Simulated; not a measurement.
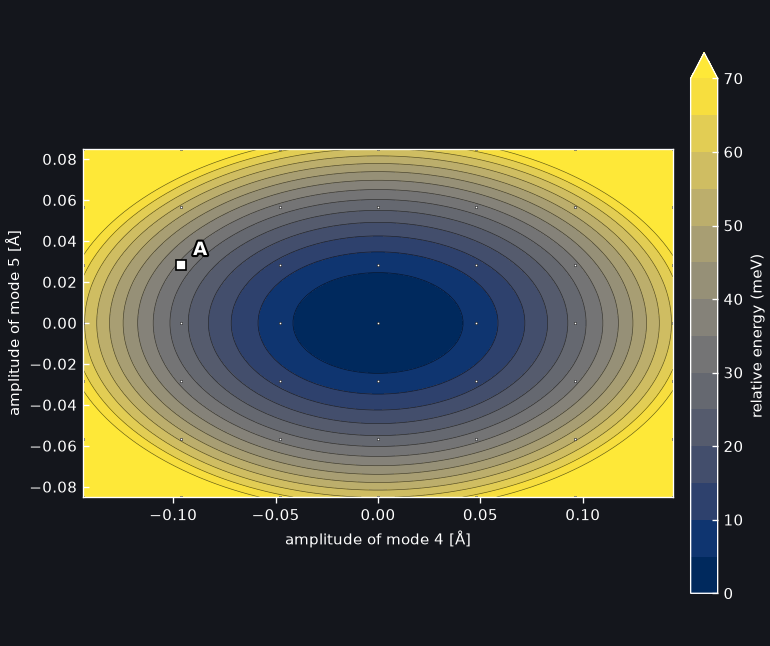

TiAl3 (I4/mmm, No. 139; 4 atoms in the cell). The energy is mapped over two normal modes frozen in (zone-centre modes of the 4-atom cell of this scan). The first coordinate is: amplitude of mode 4 (196 cm⁻¹), largest displacement; the second: amplitude of mode 5 (220 cm⁻¹), largest displacement. Nothing is relaxed (the cell and all other modes fixed). Grid: 7 × 7 points; 16 points were computed and 33 follow by symmetry. Points are written as (first, second). Energies: meV per cell, counted from the lowest grid point. All numbers below come from an electronic-structure code, DFT PBE, scalar-relativistic, plane waves, PAW. Settings: cutoff 520 eV, k-mesh 14×14×14, gaussian smearing 0.15 eV, no spin polarisation.

The picture shows filled contours, dots at the grid points, one colour for all values above the top of the scale, the point A. Between grid points the surface is interpolated.

**Is A at rest? If not, where is it pushed?**

A, at (−0.096 Å, 0.028 Å), is not a stationary point. The computed force is 560 meV for each Å towards larger values of the first coordinate and 480 meV for each Å towards smaller values of the second coordinate.

PAW datasets: the set soft_1.

The run behind this (4 atoms in its input) took 20 min on 2 threads of Arm Neoverse N1. Command: `dft run input.yaml --threads 2 --pin off --max-ram 4096MiB --backend cpu --events-out ev --progress --plain --runs-dir out`. The host was shared, and the program was a development build.
